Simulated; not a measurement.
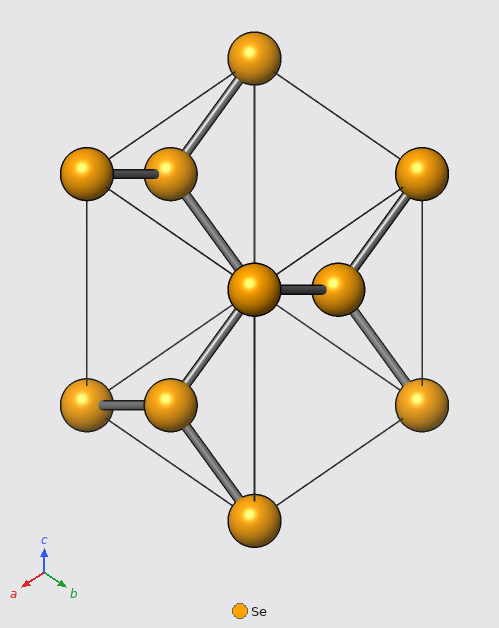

View along [111], drawn as a ball-and-stick model. Thin lines show the conventional unit cell, with boundary atoms drawn in all their periodic places.

Lattice: a = 4.64 Å, b = 4.64 Å, c = 6.25 Å, α = 90.00°, β = 90.00°, γ = 90.00°.

The composition is Se.

**Give the crystal system and centring.**

Body-centred tetragonal.

**What lies around Se?**

Each Se has four Se in a tetrahedral arrangement at about 2.8 Å.

**In how many dimensions do the bonds extend?**

The bonds build a three-dimensional framework.

The model was built from a structure listed in the Materials Project. The cell was then strained or its atoms displaced on purpose. It was set up as input for a calculation with the program.

Run time: the PBE single point behind this (2 atoms in its input) was stopped at its time limit after 26 s of wall time on one thread (processor not recorded). The program was a development build.
